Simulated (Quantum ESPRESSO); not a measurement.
**A series of single points on InP**

System: InP (F-43m, 2 atoms in the cell).
Method: Kohn-Sham DFT of a periodic cell, AM05, spin-orbit coupling, PseudoDojo 0.4 FR PBE standard, no spin polarisation (Quantum ESPRESSO 7.5).

The 7 runs differ only in the geometry, by an even scaling of the cell at fixed fractional positions. The structure derives from an entry of the Crystallography Open Database.

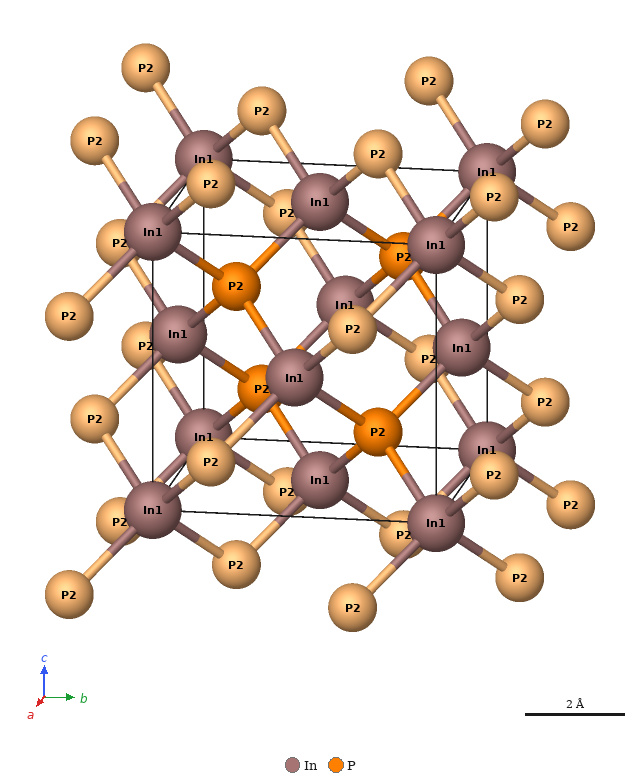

Figure 1. The structure of run 4 (ball-and-stick view of the cell 4 times as large as that of the calculation, set on its symmetry axes, seen slightly off an axis; neighbours outside the cell are drawn fainter; atoms are numbered from 1 in the order of the input).

### Input of run 4
```
&CONTROL
  calculation = 'scf'
  prefix = 'pwscf'
  outdir = './tmp'
  pseudo_dir = './pseudo'
  tprnfor = .true.
  tstress = .true.
  disk_io = 'nowf'
/
&SYSTEM
  ibrav = 0
  nat = 2
  ntyp = 2
  ecutwfc = 70
  nbnd = 30
  input_dft = 'XC-000I-000I-120L-135L-000I-000I'
  occupations = 'smearing'
  smearing = 'fd'
  degauss = 0.00367493
  noncolin = .true.
  lspinorb = .true.
/
&ELECTRONS
  conv_thr = 4d-10
  electron_maxstep = 120
  mixing_beta = 0.5
/
ATOMIC_SPECIES
In   114.8180 In.upf
P     30.9738 P.upf
CELL_PARAMETERS angstrom
   0.0000000000    2.9305000000    2.9305000000
   2.9305000000    0.0000000000    2.9305000000
   2.9305000000    2.9305000000    0.0000000000
ATOMIC_POSITIONS crystal
In     0.0000000000    0.0000000000    0.0000000000
P      0.7500000000    0.7500000000    0.7500000000
K_POINTS automatic
8 8 8 0 0 0
```

Command:
```bash
OMP_NUM_THREADS=1 pw.x -in pw.in > pw.out
```

Run 5 differs from it as follows:
```diff
-   0.0000000000    2.9305000000    2.9305000000
-   2.9305000000    0.0000000000    2.9305000000
-   2.9305000000    2.9305000000    0.0000000000
+   0.0000000000    2.9499078504    2.9499078504
+   2.9499078504    0.0000000000    2.9499078504
+   2.9499078504    2.9499078504    0.0000000000
```

### Results, with one run withheld

| run | volume per atom (Å³) | free energy per atom, from the lowest run given (meV) | pressure (GPa) | gap on the mesh (eV) |
| --- | --- | --- | --- | --- |
| 1 | 23.657 | 33.13 | 6.12 | 0.97 |
| 2 | 24.160 | 16.81 | 4.28 | 0.85 |
| 3 | 24.663 | 5.96 | 2.63 | 0.74 |
| 4 | 25.167 | 0.00 | 1.16 | 0.63 |
| 5 | 25.670 | ? | ? | ? |
| 6 | 26.173 | 0.78 | −1.34 | 0.42 |
| 7 | 26.677 | 6.62 | −2.39 | 0.32 |

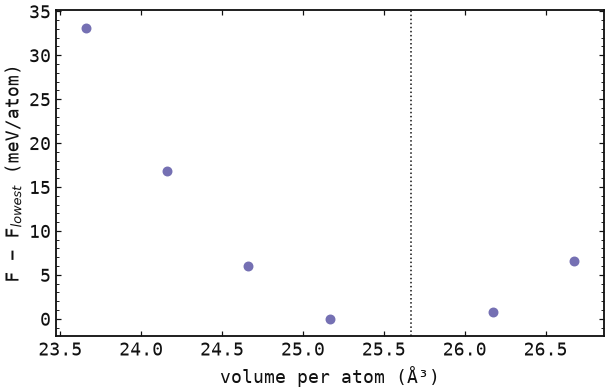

Figure 2. Free energy per atom of the runs given; the dotted line marks run 5.

Fit the runs given and predict run 5.

A cubic polynomial in V^(−2/3) (the Birch–Murnaghan form), fitted to the 6 runs given, misses them by under 0.01 meV per atom. With x = V^(−2/3) − 0.11682 Å⁻², it reads F = 1.0228 + 3033.3 x + 8.8479e+05 x² + 2.7068e+06 x³ (meV per atom). At run 5 it gives −1.56 meV per atom, and the run itself gives −1.57. The slope of the fit gives a pressure −dF/dV of −0.15 GPa there, and the run prints −0.16 GPa. The fit has its minimum at 25.611 Å³ per atom, where V d²F/dV² gives 64.1 GPa: the bulk modulus at this level, since symmetry fixes the shape and the positions. The gap on the mesh goes, without turning, from 0.97 eV in run 1 to 0.32 eV in run 7; run 5 has 0.53 eV. These are gaps of this functional on this mesh, which can miss the band edges; they aren't the measured gap.

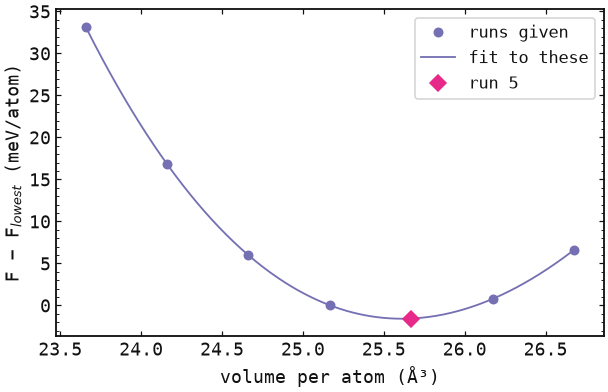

Figure 3. The fit and the withheld run.

### Some lines of the output (run 5)
```
[...]
     unit-cell volume          =     346.4591 (a.u.)^3
     number of k points=    29  Fermi-Dirac smearing, width (Ry)=  0.0037
     total energy              =    -146.12492601 Ry
     total energy              =    -146.14573710 Ry
     total energy              =    -146.14635747 Ry
     total energy              =    -146.14643216 Ry
     total energy              =    -146.14644455 Ry
     total energy              =    -146.14644538 Ry
     total energy              =    -146.14644543 Ry
     the Fermi energy is     7.2013 ev
!    total energy              =    -146.14644543 Ry
     The total energy is F=E-TS. E is the sum of the following terms:
     Computing stress (Cartesian axis) and pressure
          total   stress  (Ry/bohr**3)                   (kbar)     P=       -1.60
```

Notes: The record of the run, not the program, notes: potentials made for another functional. Points of doubt noted for this run: potentials made for another functional.

Time and hardware: 7 timed runs behind this (AM05 single point with spin-orbit coupling; inputs of 2 atoms) needed 1.8 to 2.5 min of wall time each (median 2.2 min), on one thread of Intel Xeon at 2.7 GHz. The hosts were shared, so the times are rough.
